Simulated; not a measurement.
Input file:

```
crystal:
  lattice:
    - [2.9685570532, 0.0, 0.0]
    - [-1.4842785266, 2.5708458207, 0.0]
    - [0.0, 0.0, 4.8530335443]
  atoms:
    - { symbol: Ag, position: [0.6666666667, 0.3333333333, 0.75] }
    - { symbol: Ag, position: [0.3333333333, 0.6666666667, 0.25] }
hamiltonian:
  xc: pbesol
  pseudopotentials: { kind: paw }
kpoints:
  mp_grid: { grid: [10, 10, 6] }
scf:
  occupations: { method: fermi_dirac, width: 0.05 }
output:
  forces: true
  stress: true
  eigenvalues: true
  write_density: true
  write_potential: true
  elf: true
  volumetric_format: npy
```

Launched as:

```sh
dft run input.yaml --threads 2 --pin off --max-ram 5632MiB --backend cpu --events-out ev --progress --plain --runs-dir out
```

Below, planes, directions and counts refer to the conventional cell (a = 2.97 Å, b = 2.97 Å, c = 4.85 Å, α = 90.00°, β = 90.00°, γ = 120.00°).

Space group P6₃/mmc; computed pressure about −9 GPa in this cell.

The calculation used Kohn-Sham DFT of a periodic cell, PBEsol, built-in PAW.

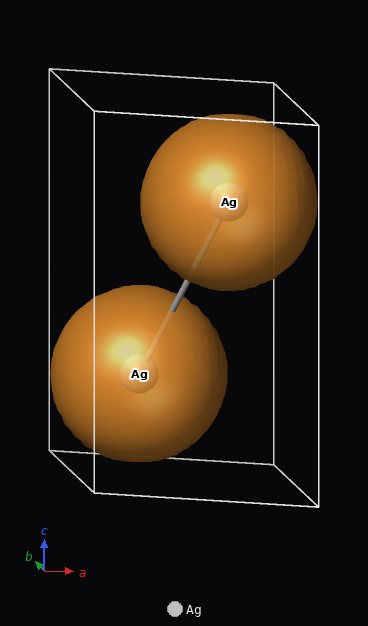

Ag. Isosurface of the valence charge density (pseudo) at 0.4 e/Å³ (orange), seen slightly off an axis. Sticks mark near contacts.

The density is the valence pseudo-density of a PAW calculation; it isn't the true density close to the nuclei.

How is the density connected at this value?

At this value the density breaks into separate islands; it holds about 85 % of the electrons treated as valence (semicore included). It bridges none of the near contacts. It is pinched off along the sampled Ag–Ag (2.97 Å) contacts. On the grid the lowest density along these lines, outside the cores, is 0.19 e/Å³ (Ag–Ag, 2.97 Å).
